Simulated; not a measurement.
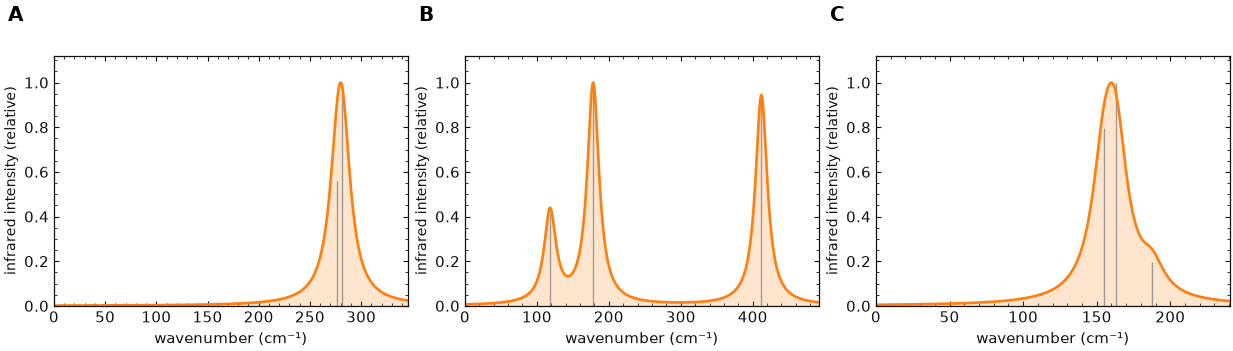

Each panel shows the infrared spectrum of the zone-centre phonons for one of these solids: KZnF₃, Pm-3m (No. 221), 13.3 Å³/atom; LaCl₃, P6_3/m (No. 176), 25.8 Å³/atom; ZnS, P6_3mc (No. 186), 19.2 Å³/atom.

Calculation: perturbation theory at the zone centre of a relaxed insulator, optical modes (intensities summed over a level), dielectric tensors and Born charges, a negative frequency is imaginary, spin-unpolarised plane waves. Level: PBEsol.

**Which panel belongs to which solid?**

A is ZnS (strongest line at 281.5, highest clear line at 281.5 cm⁻¹); B is KZnF₃ (strongest line at 178.2, highest clear line at 412.0 cm⁻¹); C is LaCl₃ (strongest line at 162.8, highest clear line at 187.7 cm⁻¹).

For ZnS, limits of the calculation: field response not settled on the k mesh.

Time and hardware: 3 timed runs behind this (PBEsol phonon) took 34 s to 6.7 min of wall time each, on 2 threads of AMD EPYC 7R13 (Zen 3). The hosts were shared with other jobs. The program was a development build.
